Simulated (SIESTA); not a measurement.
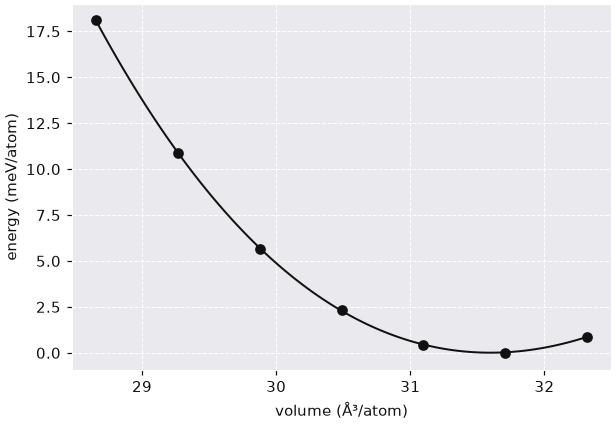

The figure shows the energy against volume for RbCl, space group Pm-3m (No. 221).

Starting cell:
```xyz
2
Lattice="3.9360 0.0000 0.0000 0.0000 3.9360 0.0000 0.0000 0.0000 3.9360" Properties=species:S:1:pos:R:3 pbc="T T T"
Rb    0.0000    0.0000    0.0000
Cl    1.9680    1.9680    1.9680
```

Calculation (SIESTA 5.4.2): DFT in numerical atomic orbitals with pseudopotentials, no spin polarisation; energies at scaled volumes of the given cell, shape and fractions fixed, counted from the fit's minimum, third-order Birch-Murnaghan fit. Level: PBE.

- k mesh: 7×7×7
- occupations: Fermi–Dirac
- smearing width: 0.05 eV
- potentials: PseudoDojo 0.4 standard, converted to PSML
- program settings: basis DZP, mesh cutoff 800 Ry

This calculation gives: equilibrium volume 31.60 Å³/atom and bulk modulus 17.5 GPa.

Now Rb is replaced by Tl on all its sites, which gives TlCl in the same structure. What happens?

The equilibrium volume falls from 31.60 to 29.50 Å³/atom (−6.6 %) and the bulk modulus rises from 17.5 to 23.6 GPa (+35 %).

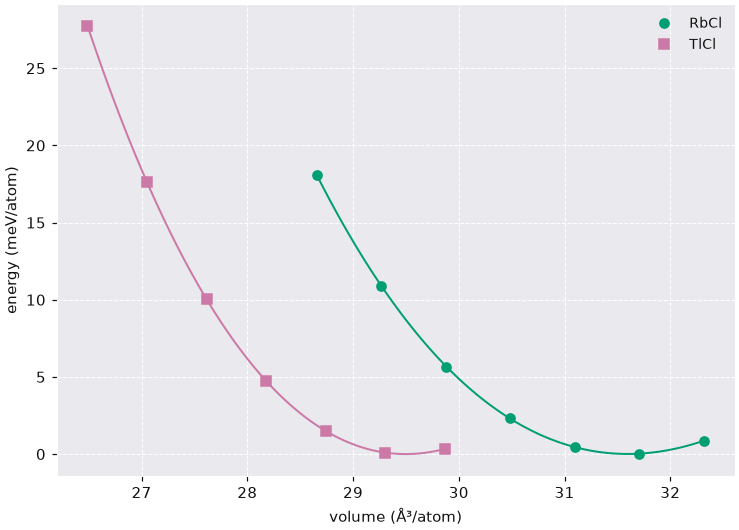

The two results together.

For RbCl, limits of the calculation: mulliken charges of long orbitals.

For TlCl, limits of the calculation: mulliken charges of long orbitals; spin-orbit coupling left out, heavy elements.

V0 and the bulk modulus come from third-order Birch–Murnaghan fits.

Timing: of two timed runs behind this (PBE equation of state; inputs of 2 atoms), the shorter took 7.8 min of wall time and the longer 11 min, on one thread of Arm Neoverse V1 or Intel Xeon Platinum 8259CL (Skylake/Cascade Lake). The hosts were shared with other jobs, which can slow a run.
